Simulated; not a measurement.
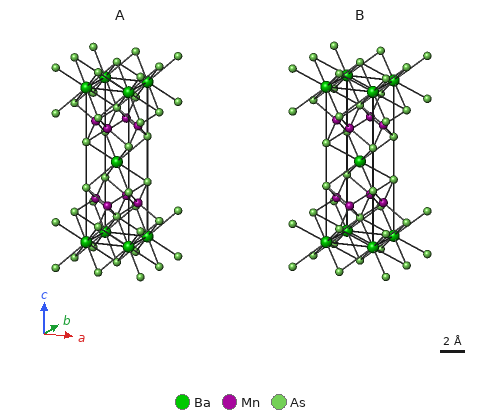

Two geometries of a crystal of BaMn2As2 (set up in I4/mmm), drawn at one scale. One is the start of a relaxation, the other its converged end. A ball-and-stick model of the conventional cell (2 times the calculation's cell), seen slightly off an axis. Lengths and directions refer to the drawn axes.

Computed with DFT PBE, scalar-relativistic, plane waves, PAW. Set-up: plane-wave cutoff 420 eV; k-point mesh 12 × 12 × 12; occupations gaussian; smearing width 0.1 eV; no spin polarisation; cell and atoms relaxed; force threshold 0.01 eV/Å; at most 60 steps.

### Which of the two is the end point?

Structure A is the relaxed one. Case: no spin polarisation. After 6 accepted moves (7 points after the start) the energy has fallen by 1.619 eV per cell of the calculation. Largest force component: 2.2 eV/Å at the start, 0.0046 eV/Å at the end. Pressure: −13.99 GPa at the start and 0.02 GPa at the end. The SCF was repeated once at an unchanged geometry on a basis and grid sized afresh for the cell, which shifted the energy by 2.3 meV per cell of the calculation at most. The largest moves relative to the cell, 0.13 Å, are those of As atoms. Ba and Mn stay in place. The drawn cell changes as follows: a = b 4.264 → 3.873 Å (−9.2 %), c 13.381 → 13.314 Å (−0.5 %); the volume changes by −17.9 %. Some distances before and after: Mn–Mn 3.015 → 2.739 Å, As–Mn 2.605 → 2.366 Å, As–Ba 3.536 → 3.373 Å. The space group stays I4/mmm (No. 139).

Limits of the set-up: an element that often carries a moment was run without spin polarisation.

The PBE cell relaxation behind this (5 atoms in its input) needed 5 min (wall time) on one thread of Intel Xeon at 2.8 GHz (Skylake/Cascade Lake), with a peak memory of 0.94 GiB. Command: `dft run input.yaml --threads 1 --pin off --max-ram 2560MiB --backend cpu --events-out ev --progress --plain --runs-dir out`. The host was shared, and the program was a development build.
